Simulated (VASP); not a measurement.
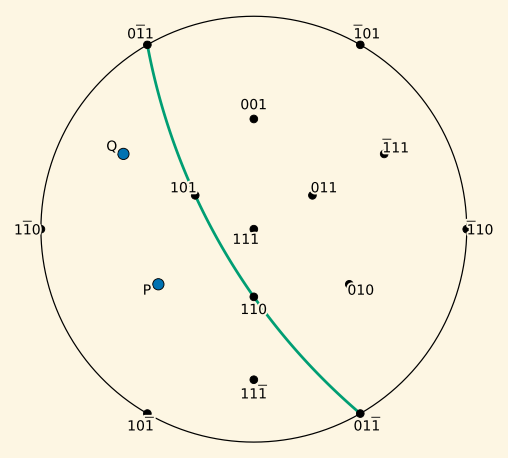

For Ti₃Sn, the geometry relaxed with VASP Kohn-Sham DFT of a periodic cell, r2SCAN with D4, VASP PAW PBE potentials, recommended in VASP: stereographic projection of plane normals (upper hemisphere) centred on (1 1 1). Geometry calculated from the standardised cell; symmetry tolerance 0.002 Å.

a = 4.150 Å, b = 4.150 Å, c = 4.150 Å, α = 90.00°, β = 90.00°, γ = 90.00°.

Question: Index the poles marked P, Q.

Answer: P is (1 0 0), 54.7° from the centre; Q is (1 −1 1), 70.5° from the centre.

Question: Which zone does the coloured great circle trace?

Answer: The zone [1 −1 −1]: its poles satisfy h − k − l = 0.

Question: What is the angle between the normals of (0 1 −1) and (1 0 0), and what are their d_hkl = 1/|g|?

Answer: 90.0°; d = 2.934 Å and 4.150 Å.

Time and hardware: the r2SCAN+D4 cell relaxation behind this (4 atoms in its input) took 8.9 min of wall time on one MPI rank of Intel Xeon Platinum 8488C (Sapphire Rapids). The command was `mpirun -np 1 vasp_std > vasp.out`. The host was shared, so the time is rough.
